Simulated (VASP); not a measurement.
This input was run:

POSCAR:
```
CuCl
1.0
    3.9100000000      0.0000000000      0.0000000000
   -1.9550000000      3.3861593288      0.0000000000
    0.0000000000      0.0000000000      6.4200000000
Cu Cl
2 2
Direct
    0.6666666667      0.3333333333      0.5000000000
    0.3333333333      0.6666666667      0.0000000000
    0.6666666667      0.3333333333      0.8850000000
    0.3333333333      0.6666666667      0.3850000000
```

INCAR.step1:
```
SYSTEM = CuCl
PREC = Accurate
ENCUT = 520
EDIFF = 1E-6
ISMEAR = 0
SIGMA = 0.02
LREAL = .FALSE.
LASPH = .TRUE.
NELM = 100
ALGO = Normal
ISIF = 2
LWAVE = .FALSE.
LCHARG = .TRUE.
LMAXMIX = 4
GGA = PE
NBANDS = 26
```

KPOINTS.step1:
```
Automatic mesh
0
G
  8 8 4
  0 0 0
```

INCAR.step2:
```
SYSTEM = CuCl
PREC = Accurate
ENCUT = 520
EDIFF = 1E-6
ISMEAR = -5
SIGMA = 0.02
LREAL = .FALSE.
LASPH = .TRUE.
NELM = 100
ALGO = Normal
ISIF = 2
LWAVE = .FALSE.
LCHARG = .FALSE.
LMAXMIX = 4
GGA = PE
LORBIT = 10
NBANDS = 26
NEDOS = 2001
ICHARG = 11
```

KPOINTS.step2:
```
Automatic mesh
0
G
  12 12 6
  0 0 0
```

System: wurtzite CuCl, space group P6_3mc (No. 186), 4 atoms in the cell.

Computed with VASP 6.6.1: PBE, VASP PAW PBE potentials, release 64 (Cu, Cl), no spin polarisation, no spin-orbit coupling, 8×8×4 k mesh in the self-consistent step, 520 eV cutoff.

What will the density of states look like?

There is a gap; over the k points computed it is 0.44 eV. By projected weight, the top eV of the valence band is Cu d almost alone (inside the spheres). The tallest peak in the window is at −1.2 eV; by projected weight it is Cu d almost alone (inside the spheres).

The density of states was taken on a 12×12×6 mesh with the tetrahedron method. LDA, GGA and most meta-GGA functionals understate gaps. The usual form of CuCl is zincblende.

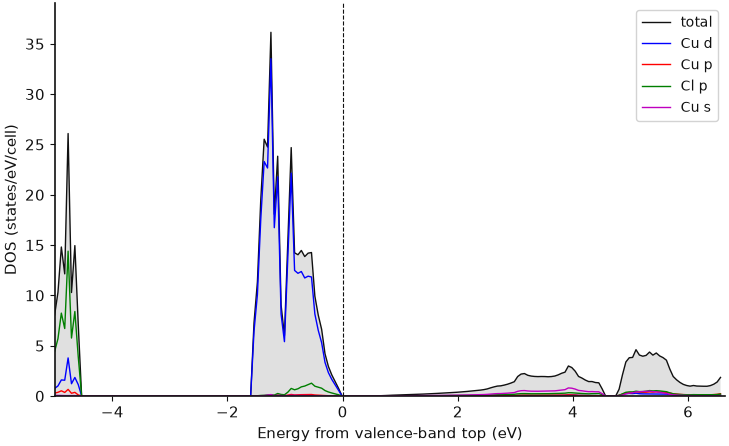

Density of states. Energies are counted from the top of the valence band. The partial curves are projected inside the PAW spheres; the rest of the total lies in parts that aren't drawn and between the spheres.

Run time: the VASP run behind this (4 atoms in its input) needed 64 s of wall time on one MPI rank of Intel Xeon 6975P-C (Granite Rapids). Launch command: `mpirun -np 1 vasp_std > vasp.out`. The host was shared, so the time is rough.
